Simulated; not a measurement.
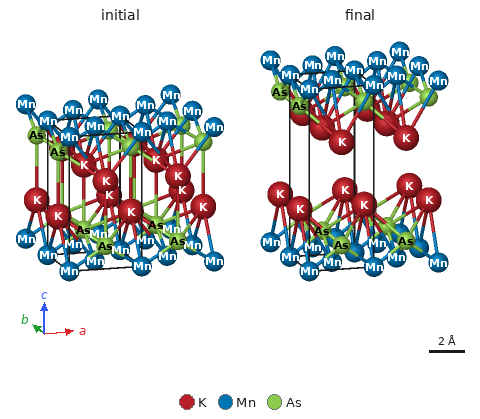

The structure of a crystal of KMnAs (set up in P4/nmm) before (left) and after (right) a relaxation, at one scale.

Style: ball-and-stick. Shown: the cell of the calculation, repeated 2 × 2 × 1 with one cell outlined, slightly off an axis.

These are results of DFT PBE, scalar-relativistic, plane waves, PAW, not measurements. Settings: plane-wave cutoff 420 eV; k-point mesh 8 × 8 × 6; occupations gaussian; smearing width 0.1 eV; collinear spin; cell and atoms relaxed; force threshold 0.005 eV/Å; at most 80 steps.

> What changed between the two?

Over 23 accepted moves (28 points after the start) the energy falls by 45.2 meV per atom. Largest force component: 0.059 eV/Å at the start, 0.00015 eV/Å at the end. The pressure goes from −0.18 to 0.00 GPa. The line search rejected the trial steps at points 8, 9 of the run, counted from 0. At 3 points the geometry stayed and the basis and grid were re-selected for the new cell (energy shift of 3.0 meV per atom at most each time). The largest moves relative to the cell, 0.48 Å, are those of K atoms. Largest moves by element: K 0.48 Å, As 0.42 Å. Mn stays in place. The drawn cell changes as follows: a = b 4.372 → 3.896 Å (−10.9 %), c 7.975 → 10.793 Å (+35.3 %); the volume changes by +7.5 %. Among the contacts that change: As–K 3.845 → 6.105 Å, As–K 4.130 → 4.689 Å, Mn–Mn 3.091 → 2.755 Å, K–Mn 3.527 → 3.804 Å. The space group stays P4/nmm (No. 129). The run may lie on a higher electronic state than the lowest, so the end point isn't shown to be the ground-state structure.

A run of the PBE cell relaxation behind this (6 atoms in its input) took 24 min of wall time on 2 threads of Arm Neoverse V1, with a peak memory of 1 GiB. Command: `dft run input.yaml --threads 2 --pin off --max-ram 5120MiB --backend cpu --events-out ev --progress --plain --runs-dir out`. The host was shared, so the time is rough. The program was a development build.
